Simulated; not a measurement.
**ClO: density, localisation and related maps**

Input file:

```
crystal:
  lattice:
    - [3.18521679, 0.0, 0.0]
    - [0.0, 3.18521679, 0.0]
    - [0.0, 0.0, 3.18521679]
  atoms:
    - { symbol: Cl, position: [0.0, 0.0, 0.0] }
    - { symbol: O, position: [0.5000000015697519, 0.5000000015697519, 0.5000000015697519] }
kpoints:
  mp_grid:
    grid: [7, 7, 7]
hamiltonian:
  xc: pbesol
scf:
  occupations:
    method: fermi_dirac
output:
  write_density: true
  write_potential: true
  volumetric_format: npy
  elf: true
  dos:
    de: 0.05
  eigenvalues: true
```

Run with:

```sh
python run_scf.py
```

Below, planes, directions and counts refer to the conventional cell (a = 3.19 Å, b = 3.19 Å, c = 3.19 Å, α = 90.00°, β = 90.00°, γ = 90.00°).

Space group Pm-3m; a cell that goes back to a database of computed crystals (as listed there, or changed since), not necessarily the ambient phase; computed without spin polarisation.

These are results of an electronic-structure code, DFT PBEsol, plane waves, PAW, not measurements.

Core electrons are frozen (PAW), and the valence fields are smoothed inside the atomic spheres.

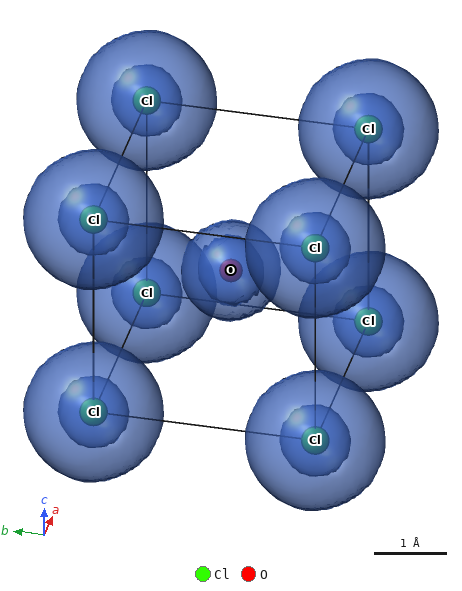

Figure 1. Isosurface of the ELF at 0.8 (blue), seen at an oblique angle. Only the valence region is drawn (cores and ρ < 0.01 e/Å³ removed).

**Identify the bonds, lone pairs and shells in this picture.**

The surface consists of one region wrapped around Cl (its valence shell) and one region wrapped around O (its valence shell), counted in one cell of 2 atoms. Regions shared between cells count once. Along the contacts the grid gives the following. Cl–O (2.76 Å): the ELF peaks at about 0.85 in the valence shell of Cl, 0.8 Å from its nucleus, and drops to about 0.10 between the two atoms.

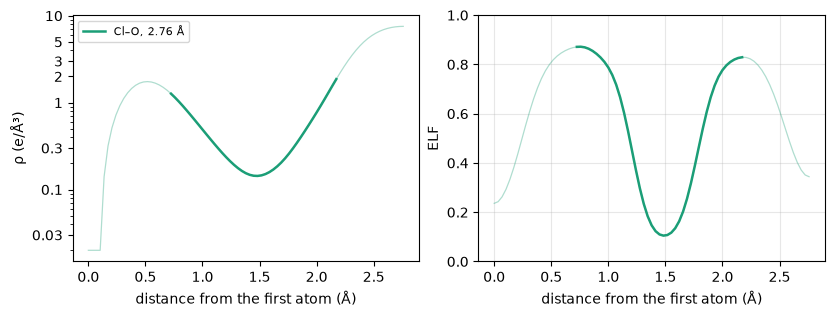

Figure 2. Valence charge density (pseudo) and ELF along straight lines between neighbouring atoms. Thin, pale parts lie inside the atomic spheres.

**What can be read from the curves?**

Cl–O (2.76 Å): ρ at the midpoint is about 0.15 e/Å³; the ELF peaks at about 0.85 in the valence shell of Cl, 0.8 Å from its nucleus, and drops to about 0.10 between the two atoms.

**Metal or insulator at this level of theory?**

It is gapless in this calculation (a metal or semimetal).

Cost: the run behind this (2 atoms in its input) took 0.62 s on one thread of Arm Neoverse V1. The host was shared, and the program was a development build.
